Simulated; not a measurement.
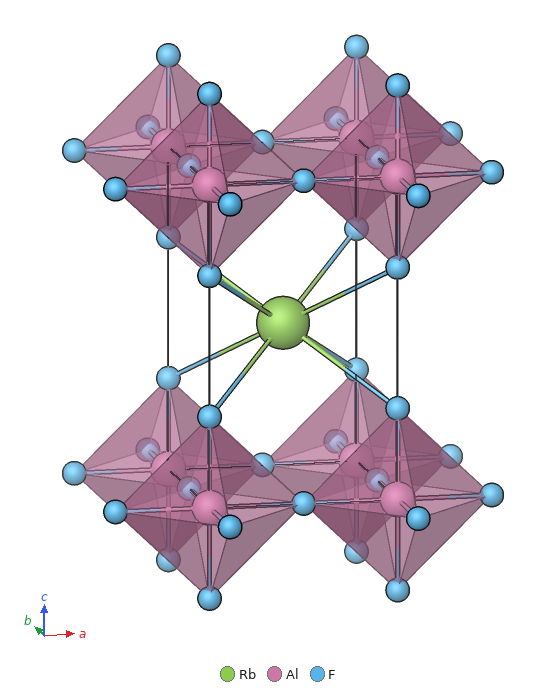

This polyhedral model is shown slightly off an axis. The parallelepiped is the conventional unit cell. Some neighbours outside the box are added.

RbAlF4, space group P4/mmm (No. 123), a = 3.658 Å, b = 3.658 Å, c = 6.265 Å, α = 90.00°, β = 90.00°, γ = 90.00°. The structure comes from a structure as deposited in the Crystallography Open Database. Earlier steps of the study, as a rule a relaxation of our own, may have changed the cell and positions, so they can lie some per cent off the listed ones. An electronic-structure calculation with the program was run on it.

This one geometry was computed with an electronic-structure code (DFT, plane waves, PAW) at three levels of theory: HSE06, PBE and r2SCAN. It was relaxed beforehand with r2SCAN.

Which level gives the highest pressure at this volume, and what does that say about its equilibrium volume?

Answer. Highest: PBE (4.1 GPa), which points to the largest equilibrium volume. Lowest, with the smallest volume: r2SCAN (0.0 GPa). Levels within 0.5 GPa of each other can't be told apart.

How does the band gap change with the level of theory?

Answer. PBE: a gap of 7.20 eV, indirect; r2SCAN: a gap of 8.06 eV, indirect; HSE06: a gap of 9.41 eV, indirect.

Collect the results in a table.

Answer.
| level | cutoff (eV) | k-mesh of the run's cell | gap (eV) | pressure (GPa) |
| --- | --- | --- | --- | --- |
| HSE06 | 420 | 4×4×2 | 9.41 | 1.0 |
| PBE | 420 | 8×8×4 | 7.20 | 4.1 |
| r2SCAN | 500 | 8×8×4 | 8.06 | 0.0 |

Gaps are taken on the k-mesh or band path of each run.

Wall-clock times with 6 atoms in the input: PBE single point, 1.9 s; r2SCAN single point, 4.9 s; HSE06 single point, 16 s. They ran on 4 threads of Arm Neoverse V1. Launch command: `dft run input.yaml --threads 4 --pin off --max-ram 4608MiB --backend cpu --events-out ev --progress --plain --runs-dir out`. The times give a sense of scale, and aren't a controlled comparison. The hosts were shared, and the program was a development build.
